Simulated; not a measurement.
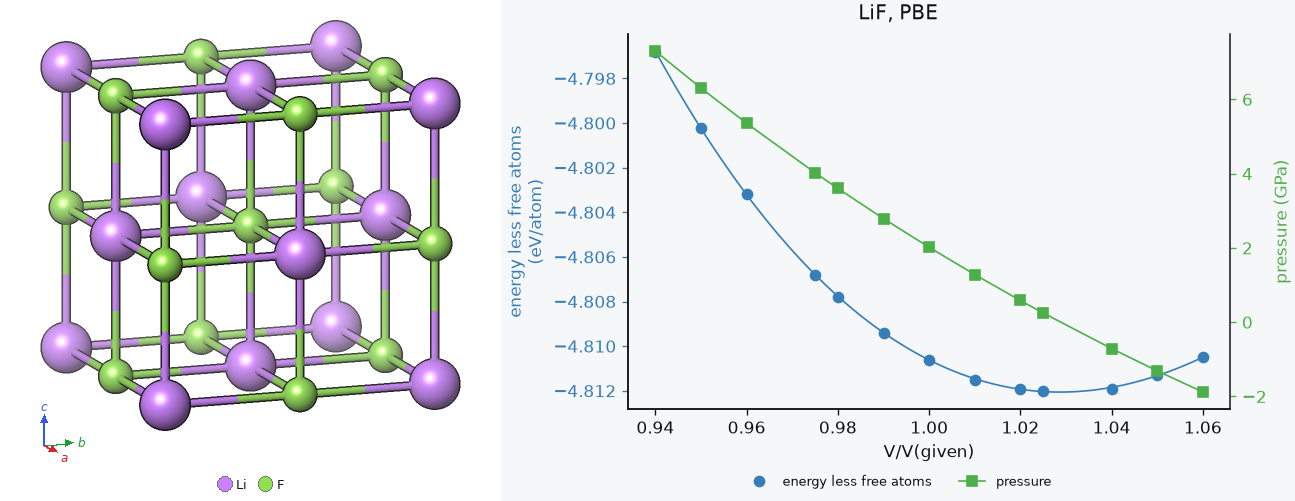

Caption: Energy less free atoms and pressure against V/V(given) for LiF, space group Fm-3m (No. 225). The conventional cell is drawn beside the plot.

V(given) is 8.17 Å³/atom.

A third-order Birch–Murnaghan fit gives V0 = 8.40 Å³/atom, B0 = 67.5 GPa and B′ = 4.0. The energy less free atoms is −4.7968 eV/atom at V/V(given) 0.940 and −4.8105 eV/atom at 1.060; the lowest computed point is at V/V(given) 1.025 (−4.8120 eV/atom), in a single well. The pressure falls from 7.299 GPa at V/V(given) 0.940 to −1.882 GPa at 1.060, and changes sign near 1.029.

Method: periodic Kohn-Sham DFT of a crystal at fixed atoms, scaled to the stated factor times the given cell; pressure positive in compression, energy less spherical unpolarised free atoms. Level: PBE.

- method: all-electron LAPW
- relativity: scalar
- k mesh: 10×10×10
- occupations: Fermi–Dirac
- smearing width: 0.03 eV
- basis error target: 1 (meV/atom)
- nucleus: Gaussian

Cell as given: a = 2.848 Å, b = 2.848 Å, c = 2.848 Å, α = 60.00°, β = 60.00°, γ = 60.00°; 2 atoms.

Cost: 13 timed runs behind this (inputs of 2 atoms) needed 2.6 to 5.7 s of wall time each (median 3.4 s), on one thread of Intel Xeon Platinum 8488C (Sapphire Rapids). The hosts were shared with other jobs. The program was a development build.
